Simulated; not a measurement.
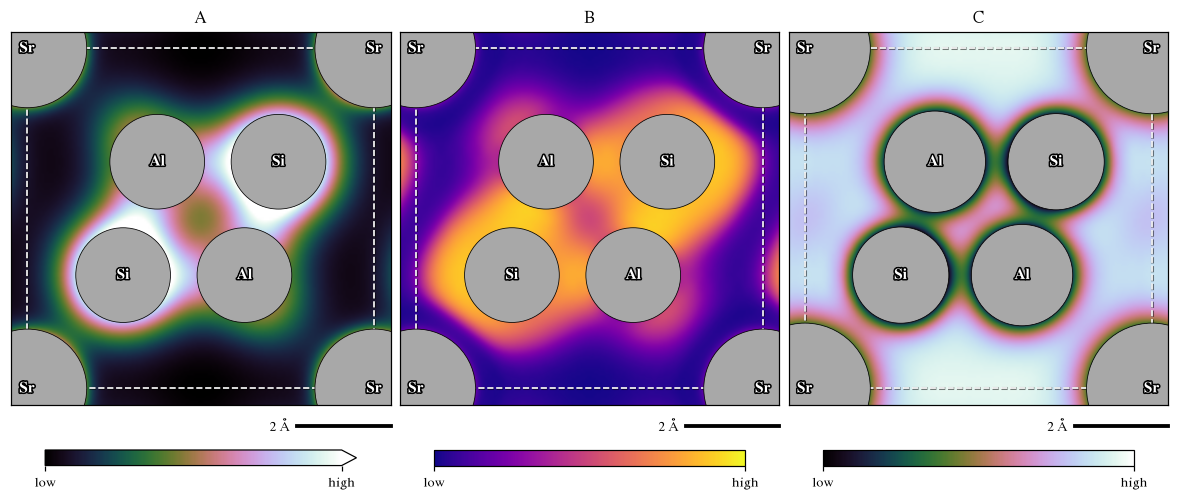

SrAl2Si2: 3 fields on the (110) plane of the conventional cell, with unlabelled colour scales. Grey discs cover the atomic cores.

Space group P-3m1; a structure from a database of computed crystals, not necessarily the ambient phase.

Level of theory: DFT PBE, spin-orbit coupling, plane waves, PAW.

```
Sr Al Si
1.0
     4.20649    0.00000    0.00000
    -2.10325    3.64293    0.00000
     0.00000    0.00000    7.43282
Sr Al Si
1 2 2
Direct
  0.00000 0.00000 0.00000
  0.66667 0.33333 0.37432
  0.33333 0.66667 0.62568
  0.66667 0.33333 0.72394
  0.33333 0.66667 0.27606
```

Match the panels to the quantities (electron localisation function, electrostatic potential energy of an electron and valence pseudo-density).

Answer. Panel A: valence pseudo-density. Panel B: electron localisation function. Panel C: electrostatic potential energy of an electron (low next to the atoms, rising into the space between them). From the grid: Al–Si (2.54 Å): the density is about 0.37 e/Å³ at the midpoint; the ELF peaks at about 0.90 between the atoms. Sr–Si (3.18 Å): ρ is about 0.13 e/Å³ halfway; the ELF peaks at about 0.80 in the valence shell of Si, 1.0 Å from its nucleus, and drops to about 0.10 between the two atoms.

Cost: the PBE single point with spin-orbit coupling behind this (5 atoms in its input) took 64 s (wall time) on 2 threads of Arm Neoverse V2, with a peak memory of 0.88 GiB. The command was `dft run input.yaml --threads 2 --pin off --max-ram 5120MiB --backend cpu --events-out ev --progress --plain --runs-dir out`. The host was shared with other jobs. The program was a development build.
